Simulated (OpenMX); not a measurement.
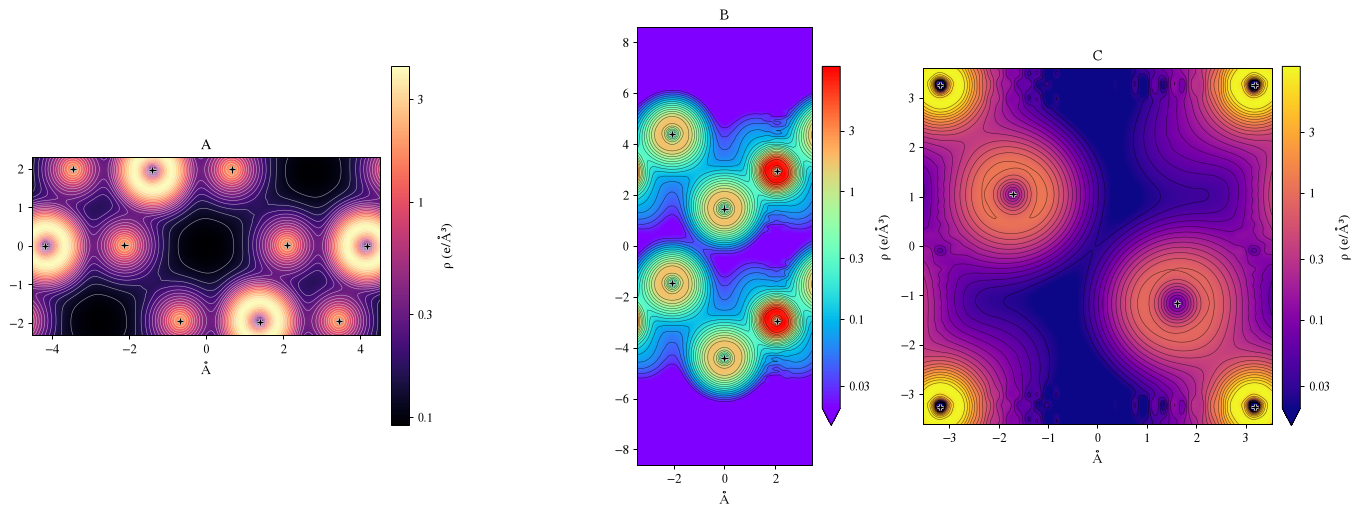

The valence electron density of 3 systems, each on a plane through atoms (crosses mark nuclei in the plane).

All numbers below come from Kohn-Sham DFT of a periodic cell, PBE, OpenMX 2013 PBE set in OpenMX.

System 1: SnSeS, the (110) plane of the conventional cell. Space group P1; a structure from a database of computed crystals, not necessarily the ambient phase; changed on purpose from its base cell (atoms moved at random by about 0.05 A); not relaxed (largest force 0.9 eV/Å); computed pressure about 4 GPa in this cell.

System 2: ZrH$_{2}$, the (111) plane of the standardised cell. Space group P1; a structure from a database of computed crystals, not necessarily the ambient phase; changed on purpose from its base cell (atoms moved at random by about 0.05 A); not relaxed (largest force 0.3 eV/Å).

```
Zr H
1.0
     4.81845    2.40923   -2.40923
     0.00000    2.40923    2.40923
     0.00000   -2.40923    2.40923
Zr H
2 4
Direct
  0.99194 0.00000 0.98906
  0.49194 0.50000 0.98906
  0.75320 0.00169 0.25506
  0.25320 0.50169 0.25506
  0.74164 0.49837 0.74956
  0.24164 0.99837 0.74956
```

System 3: TiCl$_{2}$ (slab), the (110) plane of the calculation cell, a cut from vacuum to vacuum. 

Question: Match each panel to its system.

Answer: Panel A is system 2, ZrH$_{2}$: the plane holds Zr and H. Zr–H (2.07 Å): the density is about 0.49 e/Å³ at the midpoint. Panel B is system 3, TiCl$_{2}$: the plane holds Cl and Ti. Ti–Cl (2.53 Å): the density is about 0.31 e/Å³ at the midpoint, with its minimum of 0.27 e/Å³ about 1.1 Å from Ti. Panel C is system 1, SnSeS: the plane holds Sn, Se and S. Sn–Se (2.62 Å): the density is about 0.42 e/Å³ at the midpoint.

Timing: 3 timed runs behind this (PBE single point; inputs of 3 to 6 atoms) took 73 s to 3.4 min of wall time each, on one thread of Arm Neoverse V1 or Arm Neoverse V2. Launch command of the longest: `openmx TiCl2.dat -nt 1 > TiCl2.std`. The hosts were shared with other jobs.
